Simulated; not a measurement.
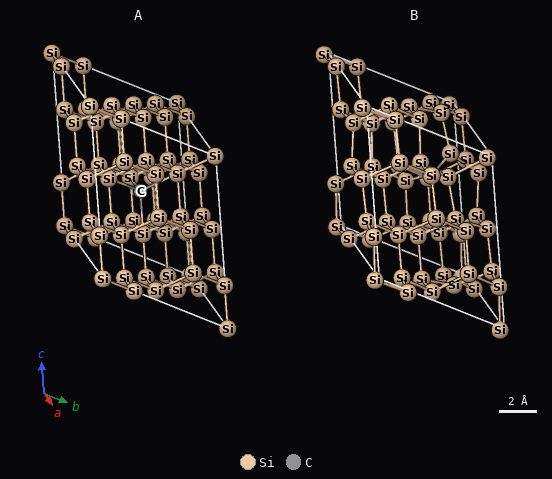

Two geometries of a defect cell of composition Si$_{32}$C, drawn at one scale. One is the start of a relaxation, the other its converged end. Style: ball-and-stick. Shown: the cell of the calculation (origin shifted), slightly off an axis.

The calculation used DFT PBE, scalar-relativistic, plane waves, PAW. Set-up: plane-wave cutoff 420 eV; k-point mesh 2 × 2 × 2; occupations gaussian; smearing width 0.02 eV; mesh shifted by (0.5, 0.5, 0.5); no spin polarisation; atoms relaxed in a fixed cell; force threshold 0.02 eV/Å; at most 60 steps.

Question: Which one is relaxed?

Answer: Structure B is the relaxed one. Case: C interstitial, charge +0, atoms relaxed. The largest move is that of the C atom, 1.56 Å along [0 1 1]. By element the largest moves are C 1.56 Å, Si 0.61 Å. The cell stays as it was. Among the contacts that change: C–Si 2.407 → 3.697 Å, C–Si 2.373 → 3.640 Å, C–Si 2.699 → 1.754 Å, C–Si 2.352 → 1.824 Å. New near contacts form, among them: C–Si (2.70 → 1.75 Å). Among the angles between lasting bonds that change: Si–Si–C 179.2° → 123.4°, Si–C–Si 110.9° → 145.6°, Si–Si–C 71.3° → 105.6°. Over 15 geometry steps the energy falls by 2.735 eV per cell of the calculation. Largest force component: 0.52 eV/Å at the start, 0.0032 eV/Å at the end. Cost: 3.2 min on 4 threads of Arm Neoverse V1 (shared host), peak memory 1.4 GiB.
